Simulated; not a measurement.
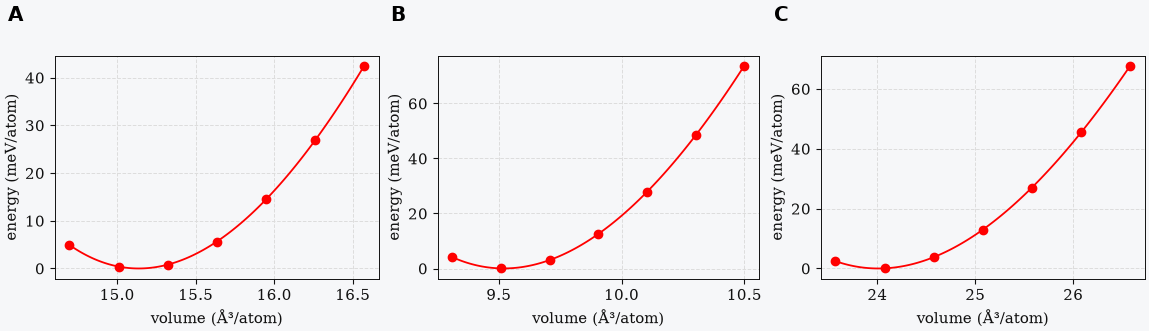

Each panel shows the energy against volume for one of these solids: HfB₂, P6/mmm (No. 191); LaS, Fm-3m (No. 225); TiAl₃, I4/mmm (No. 139).

How it was computed, with an electronic-structure code: all-electron LAPW DFT, no spin polarisation; energies at scaled volumes of the given cell, shape and fractions fixed, counted from the fit's minimum, third-order Birch-Murnaghan fit. Level: LDA.

### Match the panels to the solids.

A is TiAl₃ (energy from 0.39 meV/atom to 42.48 meV/atom, V0 15.14 Å³/atom, B0 117 GPa); B is HfB₂ (energy from 0.01 meV/atom to 73.70 meV/atom, V0 9.52 Å³/atom, B0 275 GPa); C is LaS (energy from 0.05 meV/atom to 67.71 meV/atom, V0 24.01 Å³/atom, B0 95.1 GPa).

For HfB₂, limits of the calculation: the atomic fractions, and in a volume scan the shape, are frozen while scaling, which makes layered, chain and framework solids too stiff.

For TiAl₃, limits of the calculation: the atomic fractions, and in a volume scan the shape, are frozen while scaling, which makes layered, chain and framework solids too stiff.

Run times: 3 timed runs behind this (LDA equation of state; inputs of 2 to 4 atoms) needed 24 s to 5.4 min of wall time each, on 2 threads of various Arm Neoverse and Intel Xeon processors. The hosts were shared with other jobs. The program was a development build.
